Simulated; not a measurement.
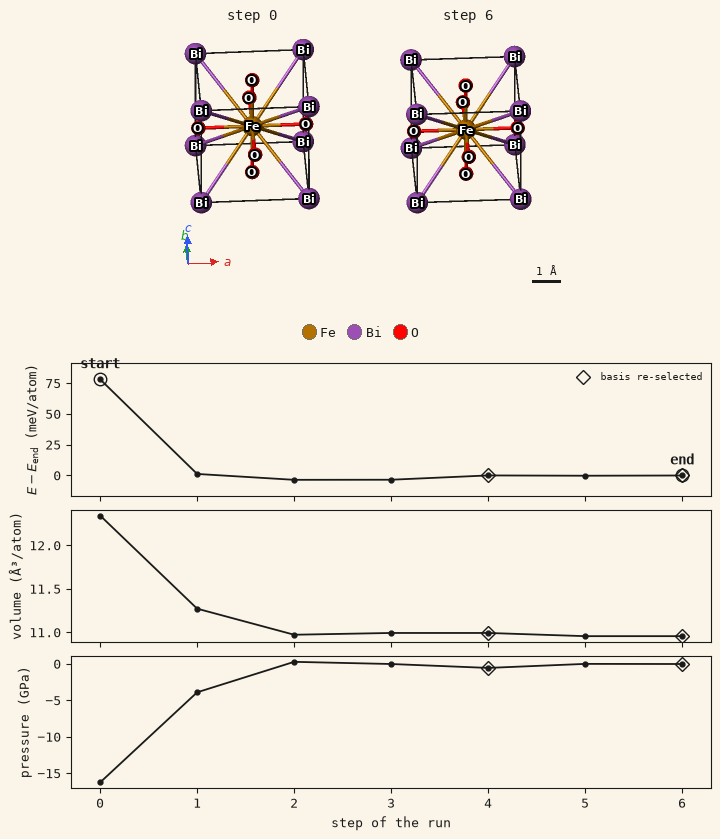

First and last geometry of a relaxation of a crystal of FeBiO3 (set up in R-3m), with the history of the run. Style: ball-and-stick. Shown: the cell of the calculation, from a free direction.

Case: relaxed functional: PBEsol.

Level of theory: DFT PBEsol, scalar-relativistic, plane waves, PAW.

Input
```yaml
crystal:
  lattice:
    - [2.7847129561, 1.6077547748, 2.2975620489]
    - [-2.7847129561, 1.6077547748, 2.2975620489]
    - [0.0, -3.2155095497, 2.2975620489]
  atoms:
    - { symbol: Fe, position: [0.5, 0.5, 0.5], spin: 3.08 }
    - { symbol: Bi, position: [0.0, 0.0, 0.0] }
    - { symbol: O, position: [0.0, 0.5, 0.5] }
    - { symbol: O, position: [0.5, 0.0, 0.5] }
    - { symbol: O, position: [0.5, 0.5, 0.0] }
basis:
  ecutwfc: 420
kpoints:
  mp_grid: { grid: [12, 12, 12] }
hamiltonian:
  xc: pbesol
scf:
  occupations: { method: gaussian, width: 0.1 }
output:
  forces: true
  stress: true
  eigenvalues: true
  populations: true
magnetization:
  spin_polarized: true
relax:
  adjacent_minimum: "off"
  f_tol: 0.01
  max_steps: 60
  cell: { stress_tol: 0.05 }
```

Launched with:
```bash
dft run input.yaml --threads 1 --pin off --max-ram 2560MiB --backend cpu --events-out ev --progress --plain --runs-dir out
```

Q: Did the run converge, and what did it change?

A: It converged. The energy falls by 78.3 meV per atom in 4 accepted moves (6 points after the start). All forces vanish by symmetry, so only the cell relaxes. Pressure: −16.24 GPa at the start and −0.01 GPa at the end. The SCF was repeated twice at an unchanged geometry on a basis and grid sized afresh for the cell, which shifted the energy by 3.5 meV per atom at most. No atom moves by more than 0.005 Å relative to the cell. The volume changes by −11.2 %, with a = b = c 3.952 → 3.798 Å (−3.9 %), α 89.6° → 90.0°, β 89.6° → 90.0°, γ 89.6° → 90.0°. Among the contacts that change: Fe1–Bi2 3.446 → 3.289 Å, Fe1–Bi2 (another image) 3.415 → 3.289 Å, Fe1–O3 1.976 → 1.899 Å. The space group (tolerance 0.01 Å) goes from R-3m (No. 166) to Pm-3m (No. 221). Cost: 3.8 min on 1 thread of Intel(R) Xeon(R) Platinum 8488C (Sapphire Rapids), with other jobs on the host, peak memory 0.83 GiB.
